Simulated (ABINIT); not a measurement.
## Ge: optical-spectrum calculation (part 1 of 2)

The run: optical-spectrum calculation of Ge (Cmmm, 1 atom in the cell). Method and program: Kohn-Sham DFT of a periodic cell, LDA, PseudoDojo NC SR LDA v0.4 stringent, no spin polarisation (ABINIT 10.8.3).

The structure derives from a Materials Project entry.

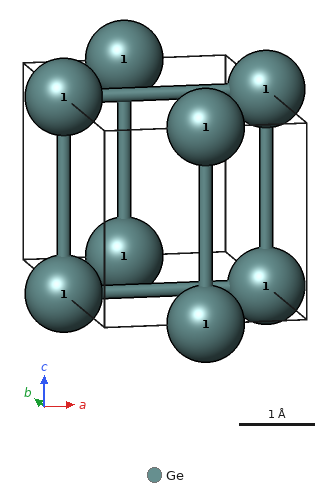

Fig. 1: The input geometry (ball-and-stick view of the cell 2 times as large as that of the calculation, set on its symmetry axes, seen slightly off an axis; atoms are numbered from 1 in the order of the input).

**Input**
```
# Datasets
ndtset 3

# Pseudopotentials
pp_dirpath "./"
pseudos "Ge.upf"

# Structure
acell 3*1.0
rprim
     2.6402289653    -4.9142630227     0.0000000000
     2.6402289653     4.9142630227     0.0000000000
     0.0000000000     0.0000000000     5.0989176110
ntypat 1
znucl 32
natom 1
typat 1
chkprim 0
chksymtnons 0
tolsym 1.0e-6
xred
            1/2            1/2            0.0

# Plane-wave basis
ecut 56.0

# k points
ngkpt 12 12 12
nshiftk 1
shiftk 0.0 0.0 0.0
istwfk *1

# Exchange and correlation
ixc 7

# Bands and occupations
occopt 3
tsmear 0.00183747

# SCF cycle
nstep 80

# Output
iomode 3
prteig 0
prtebands 0

# Dataset 1: ground state
nband1 15
tolvrs1 1.0e-12
prtden1 1
prtwf1 0
kptopt1 1

# Dataset 2: empty bands at fixed density
iscf2 -3
getden2 1
nband2 23
nbdbuf2 4
tolwfr2 1.0e-12
nstep2 120
prtden2 0
kptopt2 1

# Dataset 3: wave functions and velocity matrix elements in the full zone
optdriver3 8
wfk_task3 "wfk_optics_fullbz"
getwfk3 2
nband3 19
kptopt3 1
prtevk3 1
inclvkb3 2
```

**File optic.abi**
```
&FILES
 ddkfile_1 = 'runo_DS3_1_EVK.nc',
 ddkfile_2 = 'runo_DS3_2_EVK.nc',
 ddkfile_3 = 'runo_DS3_3_EVK.nc',
 wfkfile = 'runo_DS3_WFK.nc'
/
&PARAMETERS
 broadening = 0.005512,
 domega = 0.002,
 maxomega = 0.8,
 scissor = 0.000000,
 tolerance = 0.002
/
&COMPUTATIONS
 num_lin_comp = 3,
 lin_comp = 11,22,33,
 num_nonlin_comp = 0
/
```

Machine: 1 thread of Arm Neoverse V2, 24 GiB of memory available, shared host.

Launched with:
```bash
abinit run.abi > log 2>&1
optic optic.abi > optic.log 2>&1
```

**What the program printed**
```
.Version 10.8.3 of ABINIT
 DATASET    1 : space group Cm m m (# 65); Bravais oC (1-face-center ortho.)
================================================================================
 Values of the parameters that define the memory need for DATASET  1.
     intxc =       0    ionmov =       0      iscf =       7    lmnmax =       6
     lnmax =       6     mgfft =      40  mpssoang =       3    mqgrid =    3001
     natom =       1  nloc_mem =       1    nspden =       1   nspinor =       1
    nsppol =       1      nsym =       8    n1xccc =    2501    ntypat =       1
    occopt =       3   xclevel =       1
       mpw =        2689          nfft =       57600          nkpt =         301
================================================================================
================================================================================

 DATASET    2 : space group Cm m m (# 65); Bravais oC (1-face-center ortho.)
================================================================================
 Values of the parameters that define the memory need for DATASET  2.
     intxc =       0    ionmov =       0      iscf =      -3    lmnmax =       6
     lnmax =       6     mgfft =      40  mpssoang =       3    mqgrid =    3001
     natom =       1  nloc_mem =       1    nspden =       1   nspinor =       1
    nsppol =       1      nsym =       8    n1xccc =    2501    ntypat =       1
    occopt =       3   xclevel =       1
       mpw =        2689          nfft =       57600          nkpt =         301
================================================================================
================================================================================

 DATASET    3 : space group Cm m m (# 65); Bravais oC (1-face-center ortho.)
================================================================================
 Values of the parameters that define the memory need for DATASET  3.
     intxc =       0    ionmov =       0      iscf =       7    lmnmax =       6
     lnmax =       6     mgfft =      40  mpssoang =       3    mqgrid =    3001
     natom =       1  nloc_mem =       1    nspden =       1   nspinor =       1
    nsppol =       1      nsym =       8    n1xccc =    2501    ntypat =       1
    occopt =       3   xclevel =       1
       mpw =        2689          nfft =       57600          nkpt =         301
================================================================================
================================================================================

--------------------------------------------------------------------------------
------------- Echo of variables that govern the present computation ------------
--------------------------------------------------------------------------------
 -outvars: echo values of preprocessed input variables --------
            acell      1.0000000000E+00  1.0000000000E+00  1.0000000000E+00 Bohr
              amu      7.26100000E+01
          chkprim           0
      chksymtnons           0
             ecut      5.60000000E+01 Hartree
           getden1          0
           getden2          1
           getden3          0
           getwfk1          0
           getwfk2          0
           getwfk3          2
             iscf1          7
             iscf2         -3
             iscf3          7
                       outvar_i_n : Printing only first  50 k-points.
              ixc           7
           jdtset        1    2    3
                       outvar_i_n : Printing only first  50 k-points.
         kptrlatt       12    0    0      0   12    0      0    0   12
          kptrlen      6.11870113E+01
            natom           1
            nband1         15
            nband2         23
            nband3         19
           nbdbuf1          0
           nbdbuf2          4
           nbdbuf3          0
           ndtset           3
            ngfft          40      40      36
             nkpt         301
            nstep1         80
            nstep2        120
            nstep3         80
             nsym           8
           ntypat           1
                       prtocc : prtvol=0, do not print more k-points.
                       prtocc : prtvol=0, do not print more k-points.
                       prtocc : prtvol=0, do not print more k-points.
           occopt           3
        optdriver1          0
        optdriver2          0
        optdriver3          8
           prtden1          1
           prtden2          0
           prtden3          1
        prtebands           0
           prteig           0
           prtevk1          0
           prtevk2          0
           prtevk3          1
            prtwf1          0
            prtwf2          1
            prtwf3          1
            rprim      2.6402289653E+00 -4.9142630227E+00  0.0000000000E+00
                       2.6402289653E+00  4.9142630227E+00  0.0000000000E+00
                       0.0000000000E+00  0.0000000000E+00  5.0989176110E+00
          spgroup          65
           tolsym      1.00000000E-06
           tolvrs1     1.00000000E-12
           tolvrs2     0.00000000E+00
           tolvrs3     0.00000000E+00
           tolwfr1     0.00000000E+00
           tolwfr2     1.00000000E-12
           tolwfr3     0.00000000E+00
           tsmear      1.83747000E-03 Hartree
            typat      1
         wfk_task1          0
         wfk_task2          0
         wfk_task3          7
                       outvars : Printing only first  50 k-points.
           xangst      1.3971489991E+00  0.0000000000E+00  0.0000000000E+00
            xcart      2.6402289653E+00  0.0000000000E+00  0.0000000000E+00
             xred      5.0000000000E-01  5.0000000000E-01  0.0000000000E+00
            znucl       32.00000

================================================================================

 chkinp: Checking input parameters for consistency, jdtset=   1.

 chkinp: Checking input parameters for consistency, jdtset=   2.

 chkinp: Checking input parameters for consistency, jdtset=   3.

================================================================================
== DATASET  1 ==================================================================

--- !DatasetInfo
iteration_state: {dtset: 1, }
dimensions: {natom: 1, nkpt: 301, mband: 15, nsppol: 1, nspinor: 1, nspden: 1, mpw: 2689, }
cutoff_energies: {ecut:  56.0, pawecutdg:  -1.0, }
electrons: {nelect:   2.20000000E+01, charge:   0.00000000E+00, occopt:   3.00000000E+00, tsmear:   1.83747000E-03, }
meta: {optdriver: 0, ionmov: 0, optcell: 0, iscf: 7, paral_kgb: 0, }
...

 Exchange-correlation functional for the present dataset will be:
  LDA: Perdew-Wang 92 LSD fit to Ceperley-Alder data - ixc=7
  J.P.Perdew and Y.Wang, PRB 45, 13244 (1992)

 Real(R)+Recip(G) space primitive vectors, cartesian coordinates (Bohr,Bohr^-1):
 R(1)=  2.6402290 -4.9142630  0.0000000  G(1)=  0.1893775 -0.1017447  0.0000000
 R(2)=  2.6402290  4.9142630  0.0000000  G(2)=  0.1893775  0.1017447  0.0000000
 R(3)=  0.0000000  0.0000000  5.0989176  G(3)=  0.0000000  0.0000000  0.1961201
 Unit cell volume ucvol=  1.3231466E+02 bohr^3
 Angles (23,13,12)=  9.00000000E+01  9.00000000E+01  1.23505425E+02 degrees

 getcut: wavevector=  0.0000  0.0000  0.0000  ngfft=  40  40  36
         ecut(hartree)=     56.000   => boxcut(ratio)=   2.09587

--- Pseudopotential description ------------------------------------------------
- pspini: atom type   1  psp file is ./Ge.upf
  32.00000  22.00000  201201                  znucl, zion, pspdat
12 -1012 2 -1 1524                            pspcod,pspxc,lmax,lloc,mmax
     nproj     2     2     2

   4.98034377E+02                                ecore*ucvol(ha*bohr**3)
--------------------------------------------------------------------------------

================================================================================

--- !BeginCycle
iteration_state: {dtset: 1, }
solver: {iscf: 7, nstep: 80, nline: 4, wfoptalg: 0, }
tolerances: {tolvrs: 1.00E-12, }
...

     iter   Etot(hartree)      deltaE(h)  residm     vres2
 ETOT  1  -278.63242730485    -2.786E+02 1.568E+00 1.666E+01
 ETOT  2  -279.44342369829    -8.110E-01 5.589E-02 4.659E+00
 ETOT  3  -279.44422371465    -8.000E-04 4.194E-03 1.642E+00
 ETOT  4  -279.44427398786    -5.027E-05 1.195E-03 3.931E-01
 ETOT  5  -279.44432355710    -4.957E-05 8.679E-04 2.742E-02
 ETOT  6  -279.44432725188    -3.695E-06 1.160E-04 1.638E-04
 ETOT  7  -279.44432727095    -1.906E-08 1.286E-04 3.272E-06
 ETOT  8  -279.44432727124    -2.914E-10 5.049E-05 5.401E-09
 ETOT  9  -279.44432727123     1.160E-11 2.495E-05 3.197E-11
 ETOT 10  -279.44432727124    -7.788E-12 3.558E-05 6.547E-14

 At SCF step   10       vres2   =  6.55E-14 < tolvrs=  1.00E-12 =>converged.

 Cartesian components of stress tensor (hartree/bohr^3)
  sigma(1 1)=  1.52240579E-04  sigma(3 2)=  0.00000000E+00
  sigma(2 2)=  3.35165789E-04  sigma(3 1)=  0.00000000E+00
  sigma(3 3)=  2.33406212E-04  sigma(2 1)=  0.00000000E+00
```
